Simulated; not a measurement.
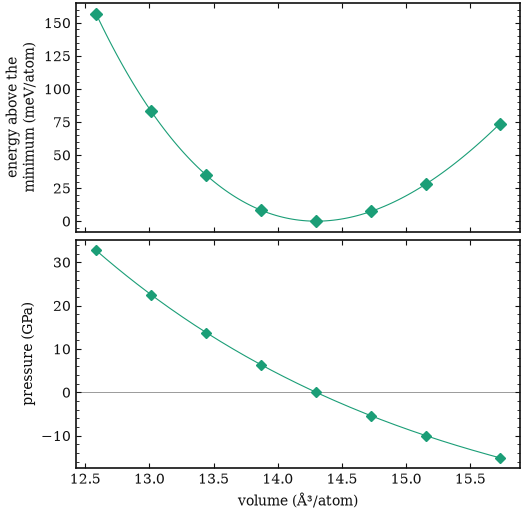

The plot gives the computed energy above the minimum and pressure against volume for TaSi₂, space group P6_422 (No. 181).

The given structure:
```cif
data_structure
_symmetry_space_group_name_H-M 'P 1'
_symmetry_Int_Tables_number 1
_cell_length_a 4.7610
_cell_length_b 4.7610
_cell_length_c 6.5561
_cell_angle_alpha 90.000
_cell_angle_beta 90.000
_cell_angle_gamma 120.000
_cell_volume 128.70
loop_
_atom_site_label
_atom_site_type_symbol
_atom_site_fract_x
_atom_site_fract_y
_atom_site_fract_z
_atom_site_occupancy
Ta1 Ta 0.50000 0.00000 0.00000 1
Ta2 Ta 0.50000 0.50000 0.66667 1
Ta3 Ta 0.00000 0.50000 0.33333 1
Si1 Si 0.15928 0.31857 0.00000 1
Si2 Si 0.84072 0.15928 0.66667 1
Si3 Si 0.68143 0.84072 0.33333 1
Si4 Si 0.84072 0.68143 0.00000 1
Si5 Si 0.15928 0.84072 0.66667 1
Si6 Si 0.31857 0.15928 0.33333 1
```

How it was computed, with an electronic-structure code: third-order Birch-Murnaghan fit to density functional energies at scaled volumes of the given relaxed cell, shape and atoms relaxed at each volume (as far as symmetry leaves them free); energies count from the fitted minimum; plane waves with PAW datasets, Γ-centred k mesh. Level: PBEsol, no spin polarisation.

- wave cutoff: 420 eV
- k mesh: 12×12×6
- occupations: Gaussian
- smearing width: 0.1 eV

Q: Give the fitted equation-of-state parameters.

A: A third-order Birch–Murnaghan fit gives V0 = 14.30 Å³/atom, B0 = 195 GPa and B′ = 4.3.

Q: What does the pressure do across the range?

A: It falls from 32.76 GPa at volume 12.584 Å³/atom to −15.10 GPa at 15.730 Å³/atom, and changes sign near 14.30 Å³/atom.

Q: Is there a gap?

A: No, the levels on the k mesh show a metal at every point.

Wall-clock times with 9 atoms in the input, where recorded: PBEsol fixed-volume relaxation (7 runs), 31 to 43 s each on 2 threads of Intel Xeon 6975P-C (Granite Rapids); PBEsol cell relaxation, 41 s on 4 threads of Intel Xeon Platinum 8259CL (Skylake/Cascade Lake). Launch command of the longest: `dft run input.yaml --threads 2 --pin off --max-ram 5120MiB --backend cpu --events-out ev --progress --plain --runs-dir out`. The times give a sense of scale, and aren't a controlled comparison. The hosts were shared, so the times are rough. The program was a development build.
